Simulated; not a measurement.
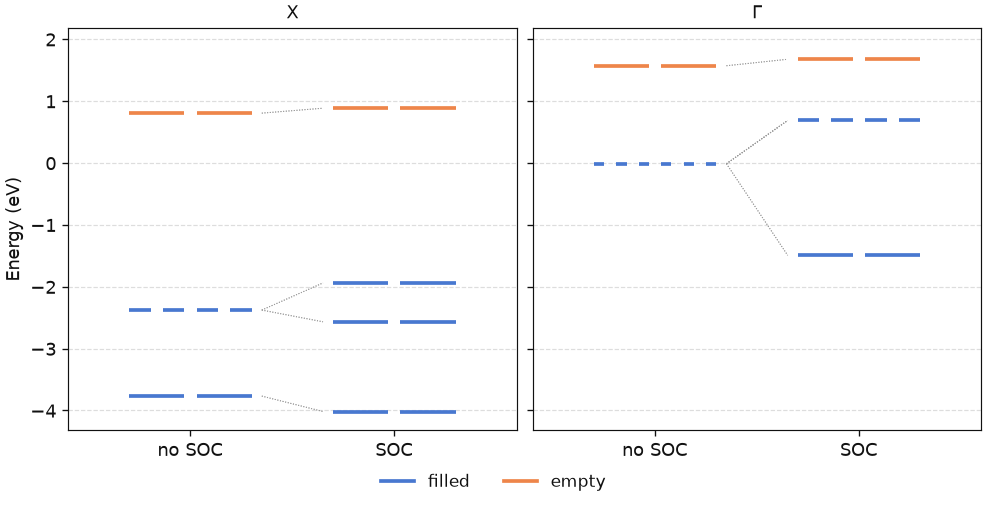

Levels at X and Γ, each bar one state with spin counted. Zero is the valence top without spin-orbit coupling, and the two sets are aligned on the mean of the six top valence states at X.

System: Li₃Bi, space group Fm-3m, 4 atoms in the primitive cell, relaxed with r2SCAN; cubic a = 6.701 Å. Run without spin-orbit coupling: HSE06, built-in PAW set, 4×4×4 k mesh, 420 eV cutoff, fixed occupations. Run with it: HSE06, built-in PAW set, 4×4×4 k mesh, 420 eV cutoff, Fermi-Dirac smearing of 0.02 eV. Neither carries moments.

Q: How does spin-orbit coupling change the valence top at X?

A: Without it a twofold level lies 1.390 eV above a single one. The coupling mixes them into three pairs, the lower two 0.628 and 2.078 eV under the top one.

Q: What happens to the direct gaps?

A: The vertical gap goes from 3.18 to 2.82 eV at X and from 1.58 to 0.99 eV at Γ.

Q: And the smallest gap over all k points computed?

A: It narrows from 0.81 eV (valence top at (−0.076, 0, 0.076) in reduced coordinates, conduction bottom at X) to 0.20 eV (valence top at Γ, conduction bottom at X).

The k mesh is thin for exact exchange. The PAW data sets were made with another functional. The cell comes from a database of computed structures, and whether it is the stable form of this composition wasn't checked.

Cost: of two timed runs behind this (inputs of 4 atoms), the shorter needed 92 s of wall time and the longer 99 s, on one NVIDIA H100 GPU, with 2 threads of AMD EPYC 7R13 (Zen 3). Of these: HSE06 single point, 99 s. The hosts were shared, and the program was a development build.
